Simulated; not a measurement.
System: TaN.

Input

```
crystal:
  lattice:
    - [2.9519313207, 0.0, 0.0]
    - [-1.4759656604, 2.5564475139, 0.0]
    - [0.0, 0.0, 5.956702212]
  atoms:
    - { symbol: Ta, position: [0.3333333333, 0.6666666667, 0.0301041378] }
    - { symbol: Ta, position: [0.6666666667, 0.3333333333, 0.5301041378] }
    - { symbol: "N", position: [0.3333333333, 0.6666666667, 0.3548958622] }
    - { symbol: "N", position: [0.6666666667, 0.3333333333, 0.8548958622] }
basis:
  ecutwfc: 520.0
kpoints:
  mp_grid: { grid: [18, 18, 8] }
hamiltonian:
  xc: pbesol
  pseudopotentials: { kind: paw, paw: { folder: soft_1 } }
scf:
  occupations: { method: gaussian, width: 0.15 }
output:
  forces: true
  stress: true
  eigenvalues: true
  write_density: true
  write_potential: true
  elf: true
  volumetric_format: npy
```

Command:

```sh
dft run input.yaml --threads 2 --pin off --max-ram 4096MiB --backend cpu --events-out ev --progress --plain --runs-dir out
```

Below, planes, directions and counts refer to the conventional cell (a = 2.95 Å, b = 2.95 Å, c = 5.96 Å, α = 90.00°, β = 90.00°, γ = 120.00°).

Space group P6₃mc; a point of a scan over the structure, not its minimum; not relaxed (largest force 1.1 eV/Å); computed pressure about 43 GPa in this cell; PAW files of the earlier set (soft_1).

These are results of DFT PBEsol, scalar-relativistic, plane waves, PAW, not measurements.

**Predict the valence pseudo-density and electron localisation function between the atoms.**

Ta–N (1.93 Å): ρ at the midpoint is about 1.1 e/Å³; the ELF peaks at about 0.85 in the valence shell of N, 0.6 Å from its nucleus, and drops to about 0.35 between the two atoms.
Ta–N (2.00 Å): the density is about 0.92 e/Å³ at the midpoint; the ELF peaks at about 0.80 in the valence shell of N, 0.6 Å from its nucleus, and drops to about 0.30 between the two atoms (no localised pair shows between them).
The ELF has a maximum of about 0.70 in the space between the atoms, on no atom or two-centre bond.

**Does the calculation make it a metal, or give it a gap?**

It has no gap at the Fermi level in this calculation; for some compounds with open d or f shells that is a failure of the functional, or of the magnetic order tried, and not a property.

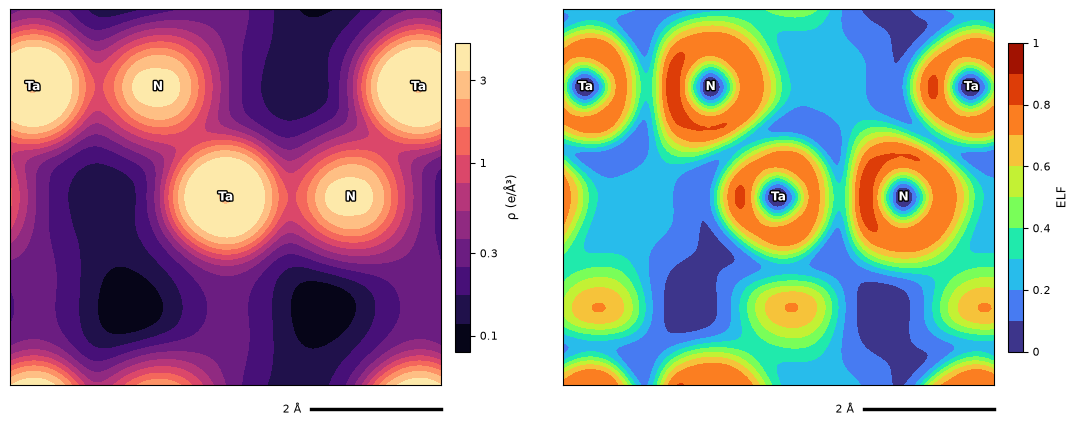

Computed valence pseudo-density and electron localisation function on the (110) plane of the conventional cell, in this order. 

Time and hardware: the PBEsol single point behind this (4 atoms in its input) needed 26 s on 2 threads of Arm Neoverse N1, with a peak memory of 0.51 GiB. The host was shared with other jobs. The program was a development build.
